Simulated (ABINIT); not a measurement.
Consider In₂Au.

```
Au In
1.0
    -3.25100    0.00000   -3.25100
    -3.25100    3.25100    0.00000
     0.00000    3.25100   -3.25100
Au In
1 2
Direct
  0.98997 0.00389 0.00523
  0.74441 0.74586 0.74281
  0.26467 0.24729 0.23844
```

Space group P1; not relaxed (largest force 0.5 eV/Å); computed pressure about 6 GPa in this cell.

These are results of Kohn-Sham DFT of a periodic cell, PBE, JTH PAW PBE v2.0 in ABINIT, not measurements.

Predict the valence pseudo-density between the atoms.

In–Au (2.79 Å): ρ is about 0.33 e/Å³ halfway.
In–Au (2.82 Å): ρ at the midpoint is about 0.31 e/Å³.
In–Au (2.88 Å): the density is about 0.28 e/Å³ at the midpoint.

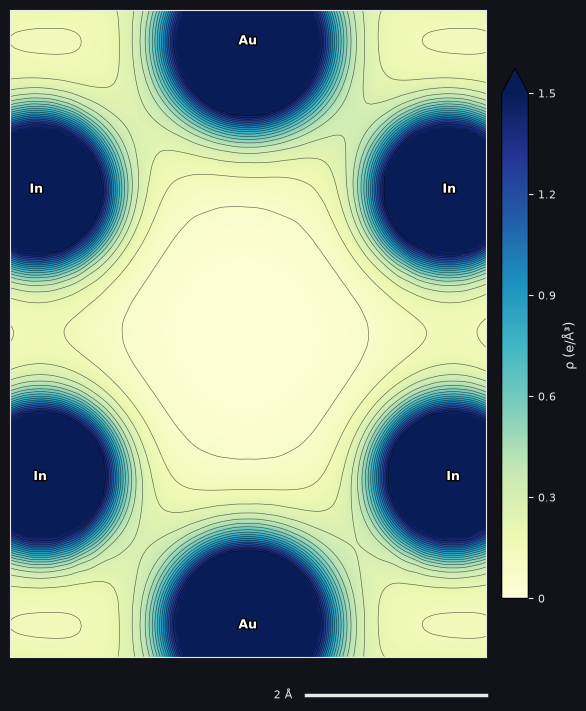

Computed valence pseudo-density on the (101̄) plane of the conventional cell. 

Core electrons are frozen (PAW), and the valence fields are smoothed inside the atomic spheres.

Time and hardware: the PBE single point behind this (3 atoms in its input) took 20 min of wall time on one thread of AMD EPYC 7571. The command was `abinit run.abi > log 2>&1`. The host was shared with other jobs, which can slow a run.
